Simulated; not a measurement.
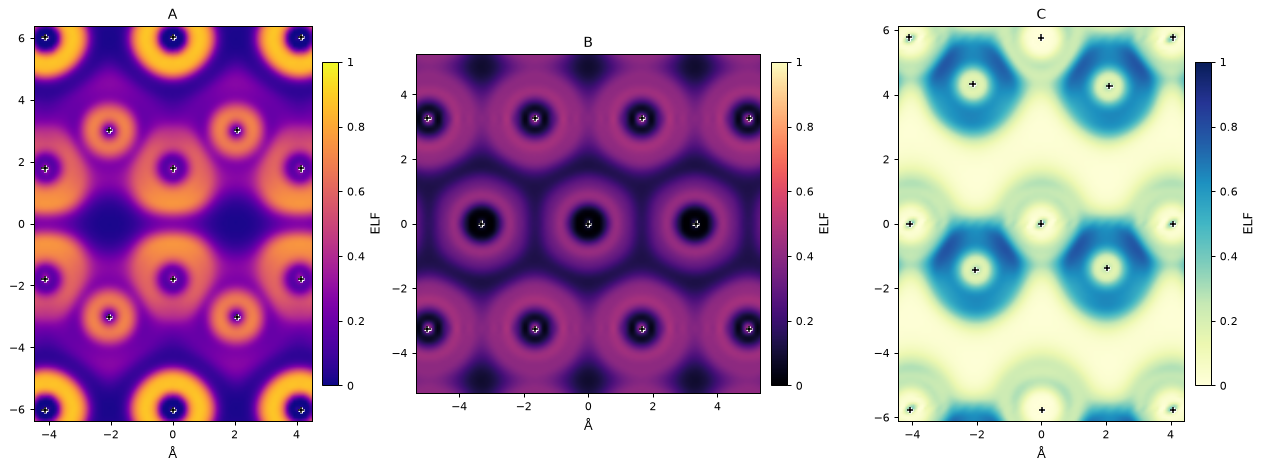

The electron localisation function of 3 systems, each on a plane through atoms (crosses mark nuclei in the plane).

Method: DFT PBEsol, scalar-relativistic, plane waves, PAW.

System 1: InGa₃As₄, the (101̄) plane of the calculation cell. Space group Amm2; a generated structure, not necessarily the stable one.

```cif
data_structure
_symmetry_space_group_name_H-M 'P 1'
_symmetry_Int_Tables_number 1
_cell_length_a 8.1472
_cell_length_b 8.1640
_cell_length_c 8.1640
_cell_angle_alpha 59.984
_cell_angle_beta 60.068
_cell_angle_gamma 60.068
_cell_volume 384.32
loop_
_atom_site_label
_atom_site_type_symbol
_atom_site_fract_x
_atom_site_fract_y
_atom_site_fract_z
_atom_site_occupancy
In1 In 0.99938 0.00062 0.00062 1
In2 In 0.49938 0.00062 0.00062 1
Ga1 Ga 0.00007 0.49963 0.00023 1
Ga2 Ga 0.00007 0.00023 0.49963 1
Ga3 Ga 0.50007 0.49963 0.00023 1
Ga4 Ga 0.50007 0.00023 0.49963 1
Ga5 Ga 0.99977 0.50023 0.50023 1
Ga6 Ga 0.49977 0.50023 0.50023 1
As1 As 0.87022 0.87026 0.38930 1
As2 As 0.37022 0.87026 0.38930 1
As3 As 0.87492 0.37508 0.37508 1
As4 As 0.88536 0.86464 0.86464 1
As5 As 0.37492 0.37508 0.37508 1
As6 As 0.38536 0.86464 0.86464 1
As7 As 0.87022 0.38930 0.87026 1
As8 As 0.37022 0.38930 0.87026 1
```

System 2: TlBi₂, the (110) plane of the conventional cell. Space group P6/mmm; a structure from a database of computed crystals, not necessarily the ambient phase; computed without spin polarisation.

```
Tl Bi
1.0
     5.65024    0.00000    0.00000
    -2.82512    4.89325    0.00000
     0.00000    0.00000    3.32125
Tl Bi
1 2
Cartesian
  0.0000 0.0000 0.0000
  2.8251 1.6311 1.6606
  0.0000 3.2622 1.6606
```

System 3: BaAs₂Ru₂, the (100) plane of the conventional cell. Space group I4/mmm; a structure from a database of computed crystals, not necessarily the ambient phase; computed without spin polarisation.

```
Ba As Ru
1.0
     4.14237    0.00000    0.00000
     0.00000    4.14237    0.00000
     0.00000    0.00000   12.05879
Ba As Ru
2 4 4
Direct
  0.00000 0.00000 0.00000
  0.50000 0.50000 0.50000
  0.00000 0.00000 0.64801
  0.50000 0.50000 0.14801
  0.00000 0.00000 0.35199
  0.50000 0.50000 0.85199
  0.00000 0.50000 0.25000
  0.50000 0.00000 0.75000
  0.50000 0.00000 0.25000
  0.00000 0.50000 0.75000
```

**Which map belongs to which system?**

Panel A is system 3, BaAs₂Ru₂: the plane holds Ba, As and Ru. As–Ru (2.41 Å): the ELF is about 0.40 at the midpoint. Panel B is system 2, TlBi₂: the plane holds Tl and Bi. Tl–Tl (3.32 Å): the ELF is about 0.15 at the midpoint (no shared electron pair shows on this line). Panel C is system 1, InGa₃As₄: the plane holds In, Ga and As. Ga–As (2.44 Å): the ELF peaks at about 0.75 between the atoms: a shared electron pair.

Cost: 3 timed runs behind this (PBEsol cell relaxation; inputs of 3 to 16 atoms) took 33 s to 12 min of wall time each, on 2 to 4 threads of Arm Neoverse N1 or Arm Neoverse V1. Launch command of the longest: `dft run input.yaml --threads 4 --pin off --max-ram 10240MiB --backend cpu --events-out ev --progress --plain --runs-dir out`. The hosts were shared, and the program was a development build.
